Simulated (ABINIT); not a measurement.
Consider GaSe.

Input file:

```
# Pseudopotentials
pp_dirpath "./"
pseudos "Se.LDA_PW-JTH.xml, Ga.LDA_PW-JTH.xml"

# Structure
acell 3*1.0
rprim
     7.0713551583     0.0000000000     0.0000000000
    -3.5356775792     6.1239732064     0.0000000000
     0.0000000000     0.0000000000    30.0825501779
ntypat 2
znucl 34 31
natom 8
typat 1 1 1 1 2 2 2 2
xred
     0.6666666667     0.3333333333     0.4000000000
     0.3333333333     0.6666666667     0.9000000000
     0.6666666667     0.3333333333     0.1000000000
     0.3333333333     0.6666666667     0.6000000000
     0.6666666667     0.3333333333     0.8230000000
     0.3333333333     0.6666666667     0.3230000000
     0.6666666667     0.3333333333     0.6770000000
     0.3333333333     0.6666666667     0.1770000000

# Plane-wave basis
ecut 17.0
pawecutdg 34.0

# k points
kptopt 1
ngkpt 6 6 2
nshiftk 1
shiftk 0.0 0.0 0.0

# Exchange and correlation
ixc 7

# Bands and occupations
nband 46
occopt 3
tsmear 0.00183747

# SCF cycle
nstep 100
tolvrs 1.0e-9

# Output
iomode 3
prtwf 0
prteig 0
prtebands 0
enunit 1
prtvol 2
prtden 1
prtvha 1
prtvclmb 1
prtpot 1
```

Command:

```sh
abinit run.abi > log 2>&1
```

Below, planes, directions and counts refer to the conventional cell (a = 3.74 Å, b = 3.74 Å, c = 15.92 Å, α = 90.00°, β = 90.00°, γ = 120.00°).

Space group P6₃/mmc; not relaxed (largest force 1.2 eV/Å).

All numbers below come from Kohn-Sham DFT of a periodic cell, LDA, JTH PAW LDA v2.0 in ABINIT 10.8.3.

> What will maps of the valence pseudo-density show?

Ga–Ga (2.32 Å): the density is about 0.54 e/Å³ at the midpoint.

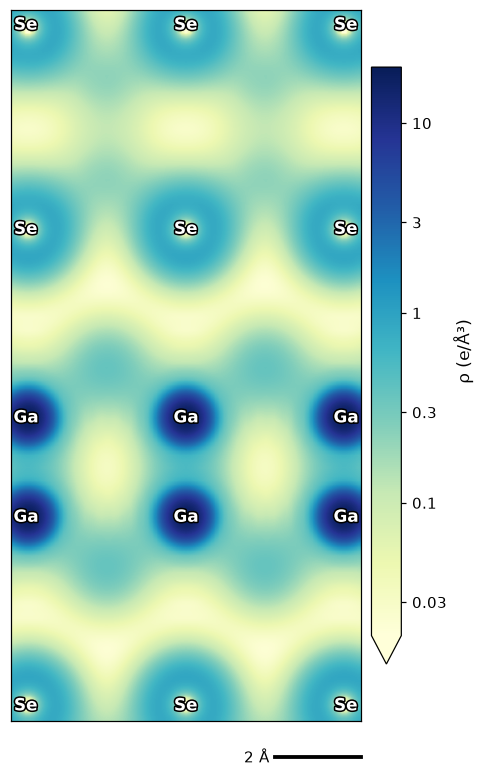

Computed valence pseudo-density on the (010) plane of the conventional cell. 

Core electrons are frozen (PAW), and the valence fields are smoothed inside the atomic spheres.

Cost: the LDA single point behind this (8 atoms in its input) took 2.4 min (wall time) on one thread of Arm Neoverse V1. The host was shared, so the time is rough.
